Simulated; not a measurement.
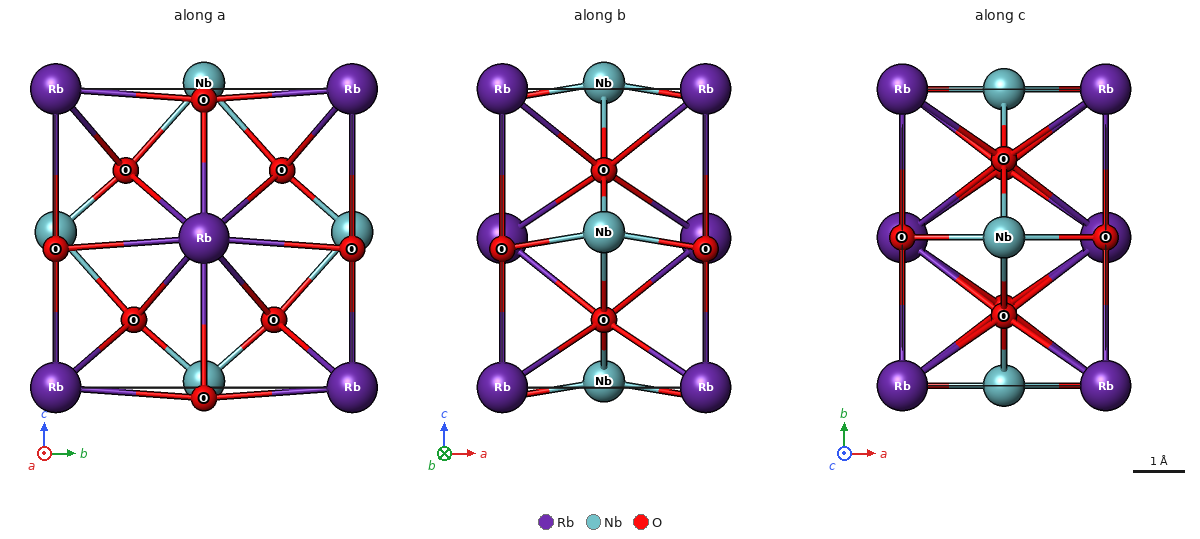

The figure gives a ball-and-stick picture of the atoms, viewed along the a axis, along the b axis and along the c axis. The wireframe shows the conventional unit cell.

Cell constants: a = 4.034 Å, b = 5.884 Å, c = 5.926 Å, α = 90.00°, β = 90.00°, γ = 90.00°.

Connected in the drawing: Nb–O up to 2.33 Å, O–Rb up to 3.63 Å (cut-off distances).

The composition is RbNbO3.

> What lattice type does the structure have?

Base-centred orthorhombic.

> Space group?

Amm2 (No. 38), with Rb on 2a, Nb on 2b, O on 2a and O on 4e.

The model is a measured structure from the Crystallography Open Database, scaled to 103.2 % of the listed volume; its atoms and cell weren't optimised. It went into a calculation with the program.

The run behind this (5 atoms in its input) took 2.1 min (wall time) on 2 threads (processor not recorded). The program was a development build.
